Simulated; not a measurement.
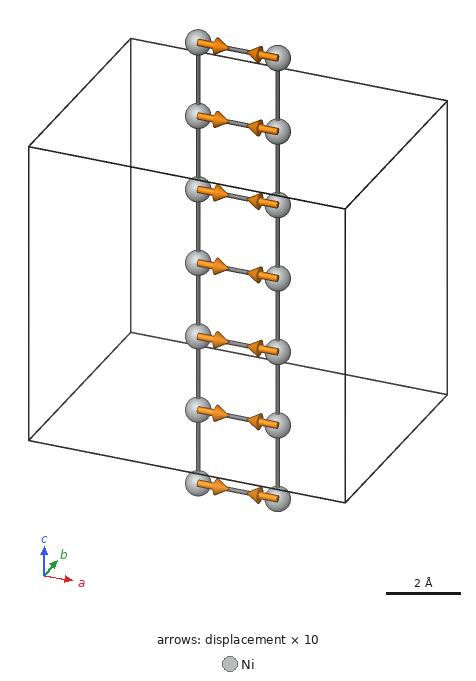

A relaxation of a wire of composition Ni. The starting structure is drawn; orange arrows show the displacements (the part carried along by the change of the cell is left out), magnified 10 times.

The picture is a ball-and-stick view of the 2 repeat of the cell, with the vacuum cut short, seen from a free direction.

Case: ladder chain of atoms.

Method: DFT PBE, scalar-relativistic, plane waves, PAW.

Input
```yaml
crystal:
  lattice:
    - [11.4, 0.0, 0.0]
    - [0.0, 9.3, 0.0]
    - [0.0, 0.0, 4.4782882342]
  atoms:
    - { symbol: Ni, position: [0.3968815209, 0.5, 0.0], spin: 1.5 }
    - { symbol: Ni, position: [0.3968815209, 0.5, 0.5], spin: 1.5 }
    - { symbol: Ni, position: [0.6031184791, 0.5, 0.0], spin: 1.5 }
    - { symbol: Ni, position: [0.6031184791, 0.5, 0.5], spin: 1.5 }
basis:
  ecutwfc: 420
kpoints:
  mp_grid: { grid: [1, 1, 15] }
hamiltonian:
  xc: pbe
scf:
  occupations: { method: gaussian, width: 0.05 }
output:
  forces: true
  stress: true
  eigenvalues: true
  populations: true
  write_density: true
  write_potential: true
  elf: true
  volumetric_format: npy
magnetization:
  spin_polarized: true
relax:
  adjacent_minimum: "off"
  f_tol: 0.01
  max_steps: 45
  cell: { fix: [a, b, alpha, beta, gamma], stress_tol: 0.03 }
```

Launched with:
```bash
dft run input.yaml --threads 2 --pin off --max-ram 5120MiB --backend cpu --events-out ev --progress --plain --runs-dir out
```

**Describe the change and its energy.**

The energy falls by 0.237 eV per cell of the calculation in 4 accepted moves (6 points after the start). The largest force component goes from 1 to 0.00026 eV/Å. The line search rejected the trial step at point 2 of the run, counted from 0. The SCF was repeated once at an unchanged geometry on a basis and grid sized afresh for the cell, which shifted the energy by 0.1 meV per cell of the calculation at most. The largest moves relative to the structure's centre, 0.094 Å, are those of Ni1, Ni2, Ni3 and Ni4. Along the periodic axis the drawn cell goes c 8.957 → 8.990 Å (+0.4 %). Near-neighbour distances that change, for instance: Ni1–Ni3 2.351 → 2.162 Å, Ni1–Ni2 2.239 → 2.247 Å. The run took 36 s on 2 threads of AMD EPYC 9R45 96-Core Processor (Zen 5), with other jobs on the host, peak memory 0.94 GiB.

Limits of the set-up: the k-point mesh may be coarse for a cell with partly filled bands.
